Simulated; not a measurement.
A series of calculations on SnO

## 1. Relaxation

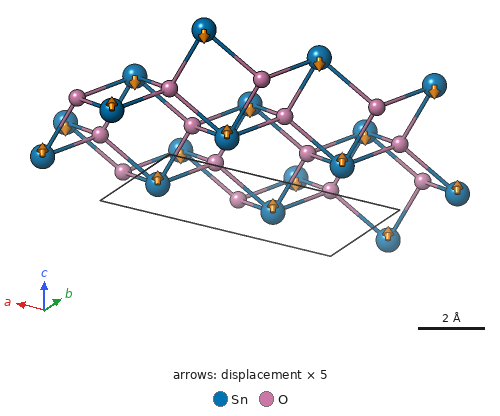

A relaxation of a slab of composition SnO. The starting structure is drawn; orange arrows show the displacements, magnified 5 times.

A ball-and-stick model of the 2 × 1 repeat of the cell, outlined in the plane, without the vacuum, seen from a free direction.

Case: biaxial strain +0.070, atoms relaxed.

Method: DFT PBE+D3(BJ), scalar-relativistic, plane waves, PAW. Set-up: plane-wave cutoff 420 eV; k-point mesh 6 × 6 × 1; occupations gaussian; smearing width 0.02 eV; no spin polarisation; atoms relaxed in a fixed cell; force threshold 0.01 eV/Å; at most 40 steps.

What happened in the run?

Answer. The energy falls by 0.115 eV per cell of the calculation in 1 accepted move (2 points after the start). The largest force component goes from 1.2 to 0.0058 eV/Å. The line search rejected the trial step at point 1 of the run, counted from 0. The largest moves, 0.095 Å, are those of Sn atoms. O stays in place. The cell stays as it was. Near-neighbour distances that change, for instance: O–Sn 2.361 → 2.315 Å. Bond angles that change, for instance: O–Sn–O 119.9° → 124.0°, Sn–O–Sn 119.9° → 124.0°.

## 2. Relaxation

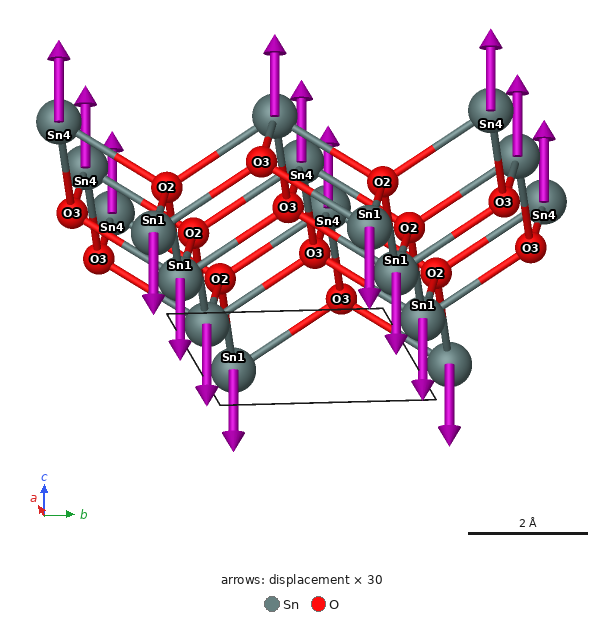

A relaxation of a slab of composition SnO. The starting structure is drawn; purple arrows show the displacements, 30 times their true length.

The picture is a ball-and-stick view of the 2 × 1 repeat of the cell, outlined in the plane, without the vacuum, seen from a free direction.

Case: biaxial strain -0.040, atoms relaxed.

All numbers below come from DFT PBE+D3(BJ), scalar-relativistic, plane waves, PAW. Settings: plane-wave cutoff 420 eV; k-point mesh 6 × 6 × 1; occupations gaussian; smearing width 0.02 eV; no spin polarisation; atoms relaxed in a fixed cell; force threshold 0.01 eV/Å; at most 40 steps.

**Atoms of which element are displaced furthest, and by how much?**

Tin: up to 0.047 Å, against 0.000 Å for oxygen.

**What did the optimiser do to the structure, and how much energy did it gain?**

The largest moves, 0.047 Å, are those of Sn1 and Sn4. Sn1 goes along the normal (−c). O stays in place. The lattice vectors keep their values. Near-neighbour distances that change, for instance: O2–Sn4 2.182 → 2.208 Å. Among the angles between lasting bonds that change: O2–Sn1–O2 114.4° → 112.3°, Sn1–O2–Sn1 114.4° → 112.3°. Over 3 accepted moves (4 points after the start) the energy falls by 47.8 meV per cell of the calculation. Largest force component: 1 eV/Å at the start, 0.00047 eV/Å at the end. 1 step only repeated the SCF at the same geometry.

## 3. A change

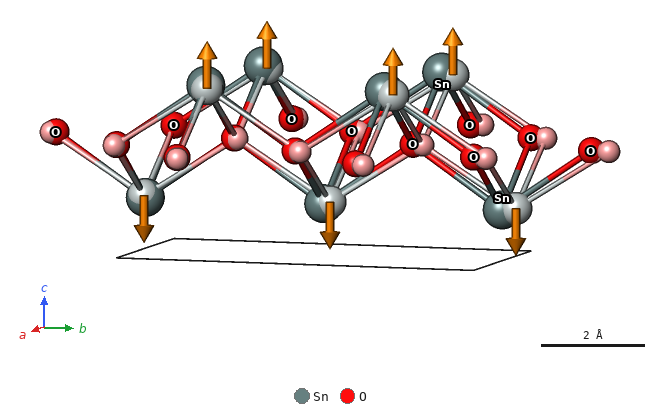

A slab of composition SnO (cut from the P4/nmm phase), drawn pale, and a changed version of it, drawn solid. The orange arrows show how the atoms are displaced (without the part that the change of the cell carries along), magnified 20 times. The picture is a ball-and-stick view of the 1 × 2 repeat of the cell, outlined in the plane, without the vacuum, seen slightly off an axis.

Theory: DFT PBE+D3(BJ), scalar-relativistic, plane waves, PAW. Settings: plane-wave cutoff 420 eV; k-point mesh 6 × 6 × 1; occupations gaussian; smearing width 0.02 eV; no spin polarisation.

Q: Describe the change and its computed effect.

A: The sheet is strained in its plane (biaxially) by −4.0 %. The atoms are relaxed. Energy change: +30.6 meV per atom. In the plane the drawn cell goes a 3.821 → 3.668 Å (−4.0 %), b 7.641 → 7.335 Å (−4.0 %). The largest moves relative to the cell and the layer's centre, 0.047 Å, are those of Sn atoms. O stays in place. Among the bonded contacts that change: O–Sn 2.246 → 2.208 Å. The space group stays P4/nmm (No. 129).

Wall-clock times with 4 atoms in the input, where recorded: PBE+D3(BJ) cell relaxation, 15 s on 2 threads of AMD EPYC 9R45 (Zen 5); PBE+D3(BJ) relaxation (2 runs), 20 to 22 s each on 2 threads of Arm Neoverse V2. Launch command: `dft run input.yaml --threads 2 --pin off --max-ram 5120MiB --backend cpu --events-out ev --progress --plain --runs-dir out`. This isn't a like-for-like benchmark. The hosts were shared with other jobs. The program was a development build.
